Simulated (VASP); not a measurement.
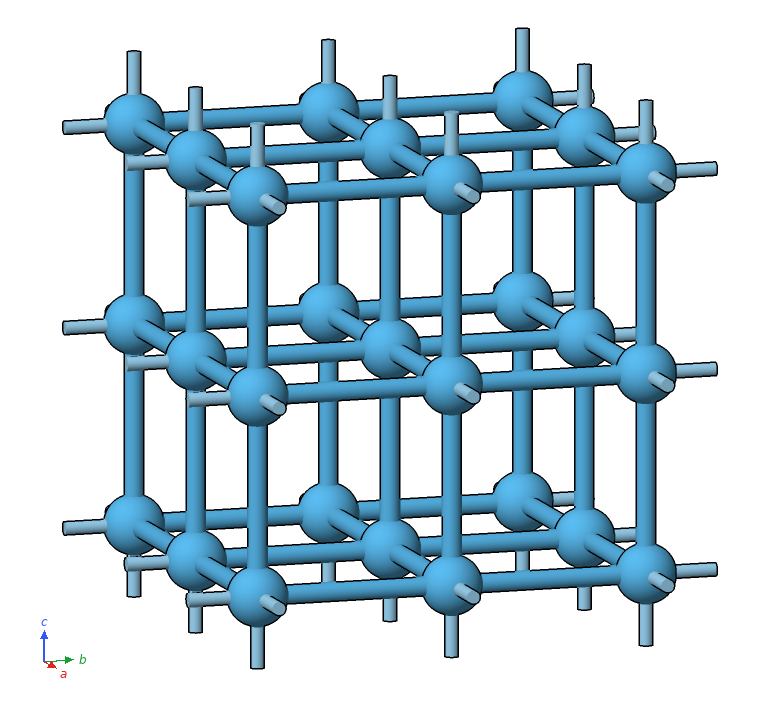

The picture shows a finite piece of the underlying net of a crystal structure, nodes on the atoms' positions. Nodes are coloured by topological kind. Short stubs are edges that leave the cut-out.

**What net is this?**

A uninodal 6-connected, three-periodic net. It is the pcu net, known from NaCl, ReO3 and the B-X framework of perovskite.

**Give point symbol and coordination sequence.**

4^12.6^3, sequence 6, 18, 38, 66.

The net was derived as follows. The compound is DyN (space group Fm-3m, No. 225), taken as the end point of a relaxation with VASP 6.6.1, VASP Kohn-Sham DFT of a periodic cell, PW91, VASP PAW PBE potentials, recommended. Bonds are taken as Dy–N below 2.8 Å; no other contact counts. Atoms with one bond or none are removed and atoms with two bonds are replaced by edges, until no such atom is left. Dy and N are 6-connected nodes.

Time and hardware: the PW91 cell relaxation behind this (2 atoms in its input) took 6 min (wall time) on one MPI rank of Intel Xeon Platinum 8488C (Sapphire Rapids). Launch command: `mpirun -np 1 vasp_std > vasp.out`. The host was shared with other jobs, which can slow a run.
